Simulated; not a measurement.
Input of the run:

```
crystal:
  lattice:
    - [5.4313155564, 0.0, 0.0]
    - [0.0, 5.4313155564, 0.0]
    - [0.0, 0.0, 21.760780091]
  atoms:
    - { symbol: Ir, position: [0.25, 0.25, 0.3676338792] }
    - { symbol: Ir, position: [0.25, 0.75, 0.3676338792] }
    - { symbol: Ir, position: [0.75, 0.25, 0.3676338792] }
    - { symbol: Ir, position: [0.75, 0.75, 0.3676338792] }
    - { symbol: Ir, position: [0.5, 0.5, 0.4558779597] }
    - { symbol: Ir, position: [0.5, 0.0, 0.4558779597] }
    - { symbol: Ir, position: [0.0, 0.5, 0.4558779597] }
    - { symbol: Ir, position: [0.0, 0.0, 0.4558779597] }
    - { symbol: Ir, position: [0.75, 0.75, 0.5441220403] }
    - { symbol: Ir, position: [0.75, 0.25, 0.5441220403] }
    - { symbol: Ir, position: [0.25, 0.75, 0.5441220403] }
    - { symbol: Ir, position: [0.25, 0.25, 0.5441220403] }
    - { symbol: Ir, position: [0.0, 0.0, 0.6323661208] }
    - { symbol: Ir, position: [0.0, 0.5, 0.6323661208] }
    - { symbol: Ir, position: [0.5, 0.0, 0.6323661208] }
    - { symbol: Ir, position: [0.5, 0.5, 0.6323661208] }
basis:
  ecutwfc: 420
kpoints:
  mp_grid: { grid: [4, 4, 1] }
hamiltonian:
  xc: pbe
  dispersion: d3bj
scf:
  occupations: { method: gaussian, width: 0.1 }
output:
  forces: true
  eigenvalues: true
  write_density: true
  write_potential: true
  elf: true
  volumetric_format: npy
relax:
  adjacent_minimum: "off"
  f_tol: 0.03
  max_steps: 70
  constraints: [{ sites: [0, 1, 2, 3, 4, 5, 6, 7] }]
efield:
  axis: 3
  dipole_correction: true
  ramp_width: 0.04
```

Run as:
```bash
dft run input.yaml --threads 4 --pin off --max-ram 10240MiB --backend cpu --events-out ev --progress --plain --runs-dir out
```

What does the potential across the slab give for the work function?

The work function is 5.60 eV on the top face and 5.62 eV on the bottom face. The two vacuum levels nearly agree, so the slab has next to no dipole along its normal. The outermost atoms are 5.7 Å apart, which leaves 16.1 Å of vacuum in a cell 21.8 Å high.

Spin-orbit coupling is left out, which matters for Ir.

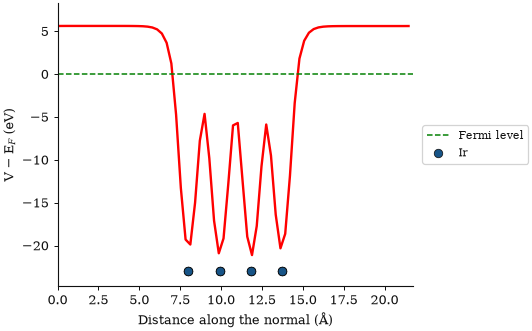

Plane-averaged electrostatic potential energy of an electron across the slab; circles at the bottom mark the heights of the atoms (positions after relaxation).

A run of the PBE+D3(BJ) relaxation behind this (16 atoms in its input) took 78 s of wall time on 4 threads of Arm Neoverse V2, with a peak memory of 2 GiB. The host was shared, and the program was a development build.
